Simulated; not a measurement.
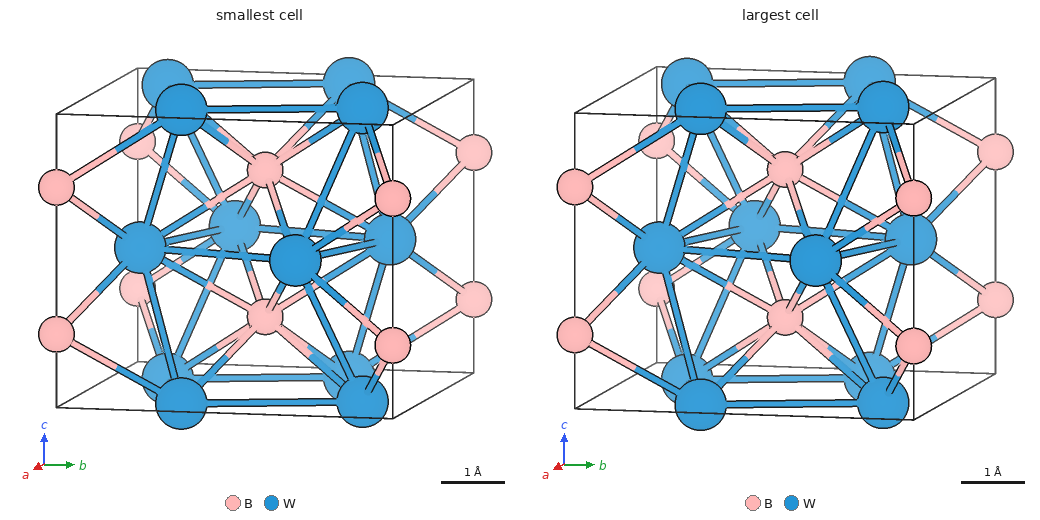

BW₂, space group I4/mcm (No. 140), relaxed (cell and atoms, zero pressure) with four choices of dispersion term on top of PBEsol; the smallest and the largest of the relaxed conventional cells are drawn to one scale (sticks follow a distance rule). The start was a structure as deposited in the Crystallography Open Database.

Alike in all runs: unnamed code; functional PBEsol; potentials built-in PAW; cutoff 420 eV; k mesh 7 × 7 × 7 on the run's cell of 6 atoms; occupations fermi-dirac, width 0.05 eV; no spin polarisation; no spin-orbit coupling. All runs are metallic.

| level | volume (Å³/atom) | a (Å) | c (Å) |
| --- | --- | --- | --- |
| none | ? | ? | ? |
| D4 | 11.99 | 5.515 | 4.728 |
| D3(BJ)-ATM | 11.93 | 5.507 | 4.719 |
| D3(BJ) | 11.87 | 5.498 | 4.712 |

Fill in the row of none.

Volume 12.14 Å³/atom; a 5.539 Å; c 4.746 Å. That is the largest volume of all.

Order the levels by the relaxed volume, smallest first.

D3(BJ) (11.87 Å³/atom), D3(BJ)-ATM (11.93 Å³/atom), D4 (11.99 Å³/atom), none (12.14 Å³/atom). Rows within a few tenths of a per cent can't be told apart.

Caveat: the plane-wave basis is chosen anew once the cell has moved, so the energies of steps on either side of that aren't comparable; pairwise dispersion terms can overbind metals strongly; spin-orbit coupling is left out, which matters for W, if less for volumes and forces than for levels.

Timing: 4 timed runs behind this (inputs of 6 atoms) needed 22 to 25 s of wall time each, on 2 threads of Arm Neoverse V1. Of these: PBEsol+D4 cell relaxation, 22 s; PBEsol cell relaxation, 23 s; PBEsol+D3(BJ) cell relaxation, 25 s. Each time covers all that its run computed. The hosts were shared with other jobs. The program was a development build.
